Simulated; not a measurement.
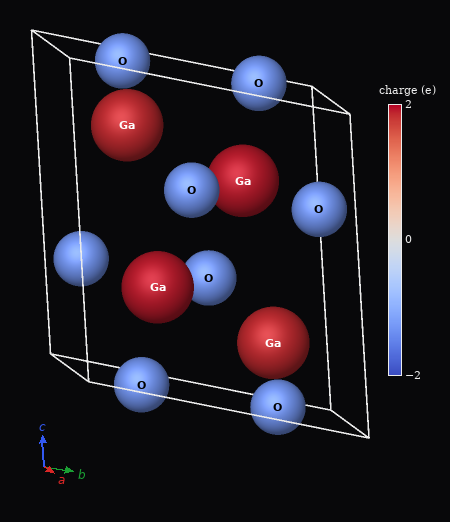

Shown here is a spheres-only view of the crystal, taken slightly off an axis. Thin lines show the cell (the run's own, in a reduced setting), with boundary atoms drawn in all their periodic places. The atoms of this Ga₂O₃ cell are coloured by their Bader charge.

Run with an electronic-structure code, DFT PBE, scalar-relativistic, plane waves, PAW and these settings: a cutoff energy of 420 eV, k-points about 0.21 Å⁻¹ apart, Gaussian smearing of 0.02 eV, no spin polarisation.

Question: Which element is the most positive, and which the most negative?

Answer: Most positive: Ga; most negative: O. Charges: about Ga +1.8 to +1.9 e; O -1.3 e.

Its origin is a measured structure from the Crystallography Open Database. Earlier steps of the study, as a rule a relaxation of our own, may have changed the cell and positions, so they can lie some per cent off the listed ones. An electronic-structure calculation with the program was run on it.

A run of the PBE single point behind this (10 atoms in its input) needed 2.6 min of wall time on 2 threads of Arm Neoverse V2, with a peak memory of 2.2 GiB. The host was shared, and the program was a development build.
